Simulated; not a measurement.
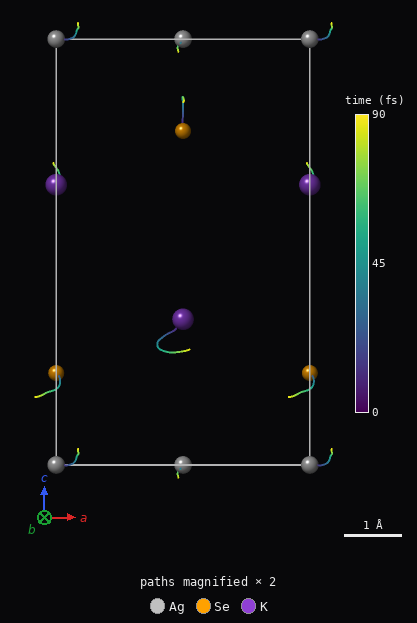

Molecular dynamics of a 6-atom cell of KAgSe (set up in P4/nmm), 90 fs long. Lines trace each atom's path, coloured by time; spheres stand at the starting positions. The excursions are magnified 2 times. Seen along the b axis in the simulation cell.

Method: DFT, PAW plane waves, PBEsol. Settings: plane-wave cutoff 420 eV; k-point mesh 3 × 3 × 2; Gaussian smearing 0.1 eV; Langevin thermostat (NVT); set temperature 1200 K; time step 3 fs.

Input file:
```yaml
crystal:
  lattice:
    - [4.484794, 0.0, 0.0]
    - [0.0, 4.484794, 0.0]
    - [0.0, 0.0, 7.530881]
  atoms:
    - { symbol: Ag, position: [0.0, 0.0, 0.0] }
    - { symbol: Ag, position: [0.5, 0.5, 0.0] }
    - { symbol: Se, position: [0.0, 0.5, 0.2158] }
    - { symbol: Se, position: [0.5, 0.0, 0.7842] }
    - { symbol: K, position: [0.0, 0.5, 0.6579] }
    - { symbol: K, position: [0.5, 0.0, 0.3421] }
kpoints:
  mp_grid: { grid: [3, 3, 2] }
magnetization:
  spin_polarized: false
scf:
  occupations: { method: gaussian, width: 0.1 }
hamiltonian:
  pseudopotentials: { kind: paw }
  xc: pbesol
basis:
  ecutwfc: 420
md:
  timestep: 3.0
  n_steps: 30
  ensemble: nvt_langevin
  temperature: 1200.0
  initial_velocities: maxwell_boltzmann
  seed: 637317
```

Run as
```bash
dft run input.yaml --threads 2 --pin off --max-ram 2560MiB --backend cpu --events-out ev --progress --plain --runs-dir out
```

Q: What do the traces tell about the motion?

A: Root-mean-square distances from the starting positions over the second half, with the common drift of all atoms taken out: K 0.27 Å, Se 0.26 Å, Ag 0.18 Å. The run lasts only 90 fs, too short to tell vibration from diffusion. The mean temperature in the second half is 1030 K (standard deviation 183 K). The potential energy in the second half lies on average 96.5 meV per atom above the first frame.

The run took 85 s on 2 threads of Arm Neoverse V2 (shared host), peak memory 0.44 GiB.
